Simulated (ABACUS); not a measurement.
```xyz
4
Lattice="2.7219 5.4437 -2.7219 -2.7219 0.0000 -2.7219 -2.7219 0.0000 2.7219" Properties=species:S:1:pos:R:3 pbc="T T T"
Si   -0.6849    3.4355   -2.0370
Si   -0.6849    0.7137    0.6849
Si   -2.0370    4.7291   -3.4057
Si   -2.0370    2.0072   -0.6839
```

Space group C2/m (the symbol depends on the tolerance); a structure from a database of computed crystals, not necessarily the ambient phase; changed on purpose from its base cell (atoms moved at random by about 0.05 A); not relaxed (largest force 1.0 eV/Å); computed pressure about 2 GPa in this cell.

Computed with Kohn-Sham DFT of a periodic cell, PBE, PseudoDojo NC SR 0.4.1 PBE standard (ABACUS).

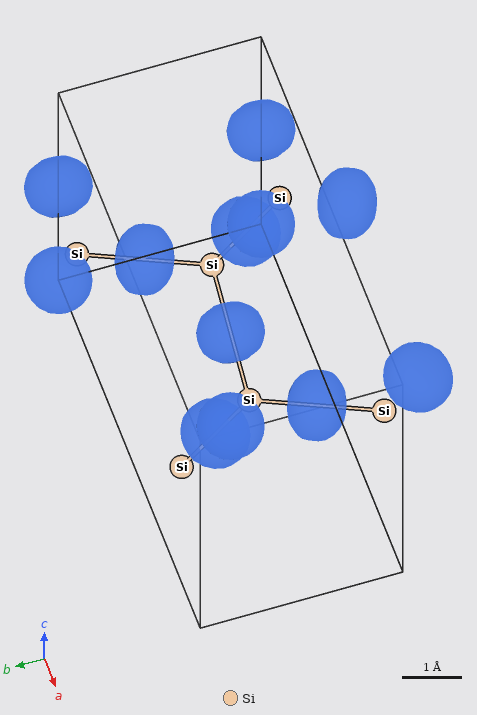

Si. Isosurface of the electron localisation function at 0.85 (blue), seen at an oblique angle. Only the valence region is drawn (cores and ρ < 0.01 e/Å³ removed). Sticks mark near contacts.

### Identify the bonds, lone pairs and shells in this picture.

At this value the surface marks out eight regions between bonded Si–Si atoms (shared pairs), counted in one cell of 4 atoms. Regions shared between cells count once.

Values along some short contacts:
Si–Si (2.32 Å): the ELF peaks at about 0.95 between the atoms: localised, covalent bonding. Si–Si (2.39 Å): the ELF peaks at about 0.95 between the atoms, as expected for a shared electron pair.

The PBE single point behind this (2 atoms in its input) took 5 s of wall time on 4 MPI ranks of AMD EPYC 7B13 (Zen 3). Launch command: `OMP_NUM_THREADS=1 mpirun -np 4 abacus > log`. The host was shared, so the time is rough.
